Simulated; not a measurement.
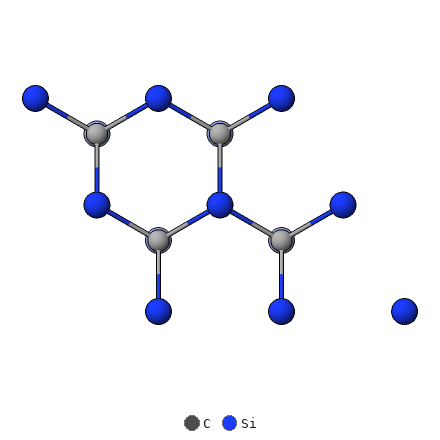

The system is F on a SiC(001) slab cut from the P6_3mc phase, its upper half relaxed before the scan (32 atoms of substrate and one adsorbate in a 2 × 2 cell); the picture shows it without the atoms that are moved over the map. F is moved over the surface cell; relaxed at each place: the height of the adsorbate's atoms; substrate rigid; the origin of the map has the adsorbate above Si29. Places are given modulo a cell vector. The map is drawn in real space over the plane of the surface. Grid: 6 × 6 points; 10 points were computed and 26 follow by symmetry. Places are given in fractions of the 1 × 1 surface cell. All energies are given in eV relative to the lowest grid point. Energies and slopes of some neighbouring points disagree (a jump in structure or state, or too coarse a mesh). At some places the adsorbate sinks to or below the level of the top layer. The magnetic moment jumps between some neighbouring points. All numbers below come from DFT PBE, scalar-relativistic, plane waves, PAW. Settings: cutoff 420 eV, k-mesh 6×6×1, gaussian smearing 0.05 eV, spin-polarised.

Range: position of F33 along the first surface vector from 0.000 to 0.833; position of F33 along the second surface vector from 0.000 to 0.833.

What will the energy surface look like?

Answer. The lowest grid point is at the top site over a surface Si atom, (0/6, 0/6) of the cell vectors. The highest grid point, a place at or below the level of the top layer, (4/6, 2/6) of the cell vectors, lies 6.86 eV above the lowest. At the lowest point the adsorbate has 1 Si at 1.62 Å as nearest neighbours, at the highest 3 Si at 1.94 Å. Its relaxed height above the top atom is 1.62 Å at the lowest and −1.77 Å at the highest point.

```csv
"second ↓, first →",0/6,1/6,2/6,3/6,4/6,5/6
5/6,0.28,1.12,2.53,2.53,1.12,0.28
4/6,1.31,2.53,3.27,2.53,1.31,0.87
3/6,2.36,2.53,2.53,2.36,1.95,1.95
2/6,1.31,1.12,1.31,1.95,6.86,1.95
1/6,0.28,0.28,0.87,1.95,1.95,0.87
0/6,0.00,0.28,1.31,2.36,1.31,0.28
```

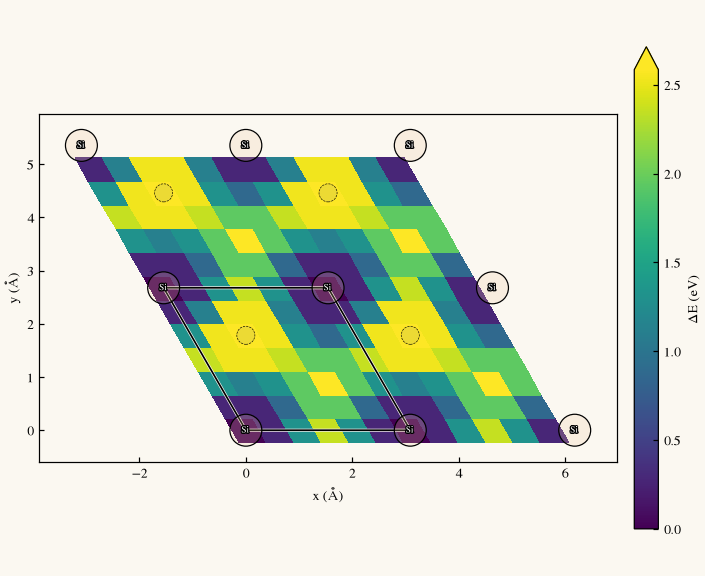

Drawn: one coloured cell a grid point, labelled circles for the atoms of the top layer and small ones for the second layer, the outline of one cell of the 2 × 2 shown, one colour for all values above the top of the scale.

Each point was launched as `dft run input.yaml --threads 4 --pin off --max-ram 12288MiB --backend cpu --events-out ev --progress --plain --runs-dir out`. Time for the 10 points that were run: 100 min on 4 threads of Arm Neoverse V1, with other jobs on the host.

PAW datasets: the set soft_1.
